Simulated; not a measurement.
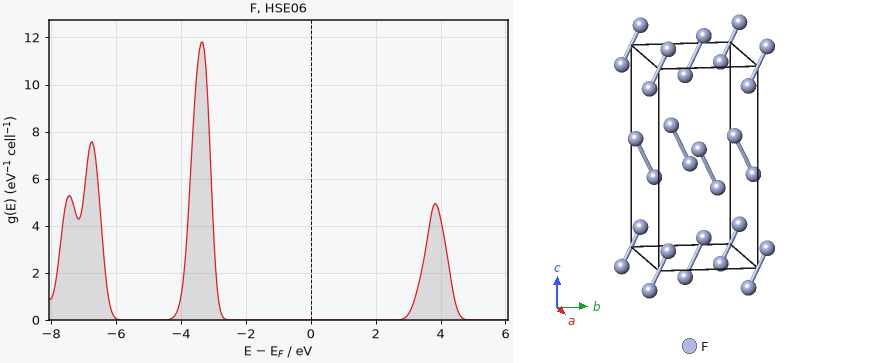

Density of states, beside the structure. Energies are counted from the Fermi level, put mid-gap where there is a gap. The curve is built from the levels of the k mesh with Gaussians 0.4 eV wide, which also blur the band edges.

The input:

```
crystal:
  lattice:
    - [2.4728542882, -1.6104303596, 0.0]
    - [2.4728542882, 1.6104303596, 0.0]
    - [0.0, 0.0, 6.5449700122]
  atoms:
    - { symbol: F, position: [0.9054155717, 0.0945844283, 0.096391269] }
    - { symbol: F, position: [0.5945844283, 0.4054155717, 0.596391269] }
    - { symbol: F, position: [0.4054155717, 0.5945844283, 0.403608731] }
    - { symbol: F, position: [0.0945844283, 0.9054155717, 0.903608731] }
kpoints:
  mp_grid: { grid: [6, 6, 4] }
  band_path:
    path:
      - [0.0, 0.0, 0.0]
      - [0.5, 0.5, 0.0]
      - [0.3560295343, 0.6439704657, 0.0]
      - [-0.3560295343, 0.3560295343, 0.0]
      - [0.0, 0.0, 0.5]
      - [-0.3560295343, 0.3560295343, 0.5]
      - [0.3560295343, 0.6439704657, 0.5]
      - [0.5, 0.5, 0.5]
      - [0.0, 0.5, 0.0]
    npoints: 1
hamiltonian:
  xc: hse06
scf:
  occupations: { method: fixed }
  n_extra_bands: 5
output:
  forces: true
  stress: true
  eigenvalues: true
  write_density: true
  write_potential: true
  elf: true
  volumetric_format: npy
```

Run as:
```bash
dft run input.yaml --threads 2 --pin off --max-ram 2211MiB --backend cpu --events-out ev --progress --plain --runs-dir out
```

Question: Metal or insulator, going by the density of states?

Answer: There is a gap; over the k points computed it is 6.15 eV (direct among those points).

Question: Where is the tallest peak of the filled states in the window?

Answer: Within the window shown, the tallest peak of the filled states lies 0.2 eV under the valence-band top, at about 12 states per eV and cell.

Question: How wide is the upper valence band?

Answer: The upper group of valence states starts about 1.0 eV under the valence-band top (which lies at −3.1 eV on this axis), with a gap beneath it; it holds about 8 electrons a cell.

The atoms aren't at rest in this cell (largest force 1.0 eV/Å), so the relaxed material can differ.

Time and hardware: the HSE06 single point behind this (4 atoms in its input) took 1.8 min (wall time) on 2 threads of Arm Neoverse N1. The host was shared, so the time is rough. The program was a development build.
